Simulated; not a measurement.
The input:

```
crystal:
  lattice:
    - [4.1032876229, 0.0, 0.0]
    - [-2.0516438115, 6.0480067549, 0.0]
    - [0.0, 0.0, 20.6827293614]
  atoms:
    - { symbol: Cu, position: [0.3263058183, 0.6526116366, 0.3626213866] }
    - { symbol: Al, position: [0.5307163386, 0.0614326771, 0.4036803908] }
    - { symbol: Al, position: [0.7822794376, 0.5645588751, 0.428110657] }
    - { symbol: Cu, position: [0.1580427308, 0.3160854617, 0.4383093426] }
    - { symbol: Cu, position: [0.3628535584, 0.7257071167, 0.4851888758] }
    - { symbol: Al, position: [0.9894587275, 0.9789174549, 0.5] }
    - { symbol: Cu, position: [0.6160638966, 0.2321277931, 0.5148111242] }
    - { symbol: Cu, position: [0.8208747241, 0.6417494481, 0.5616906574] }
    - { symbol: Al, position: [0.1966380173, 0.3932760347, 0.571889343] }
    - { symbol: Al, position: [0.4482011164, 0.8964022327, 0.5963196092] }
    - { symbol: Cu, position: [0.6526116366, 0.3052232732, 0.6373786134] }
basis:
  ecutwfc: 420
kpoints:
  mp_grid: { grid: [9, 6, 1] }
hamiltonian:
  xc: pbe
scf:
  occupations: { method: gaussian, width: 0.1 }
output:
  forces: true
  eigenvalues: true
  write_density: true
  write_potential: true
  elf: true
  volumetric_format: npy
relax:
  adjacent_minimum: "off"
  f_tol: 0.02
  max_steps: 60
efield:
  axis: 3
  dipole_correction: true
  ramp_width: 0.04
```

Command:
```bash
dft run input.yaml --threads 1 --pin off --max-ram 2560MiB --backend cpu --events-out ev --progress --plain --runs-dir out
```

What does the potential across the slab give for the work function?

The work function is 4.46 eV, the same on both faces. The two vacuum levels agree, so the slab has no net dipole along its normal. The outermost atoms are 5.3 Å apart, which leaves 15.4 Å of vacuum in a cell 20.7 Å high.

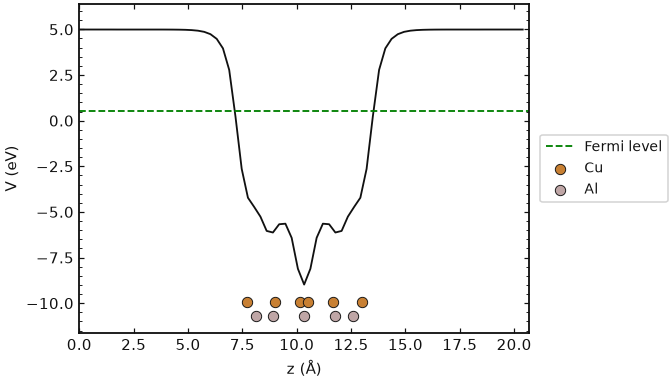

Plane-averaged electrostatic potential energy of an electron across the slab; circles at the bottom mark the heights of the atoms (positions after relaxation).

The PBE relaxation behind this (11 atoms in its input) needed 17 min (wall time) on one thread of AMD EPYC 7R43 (Zen 3), with a peak memory of 1.2 GiB. The host was shared, so the time is rough. The program was a development build.
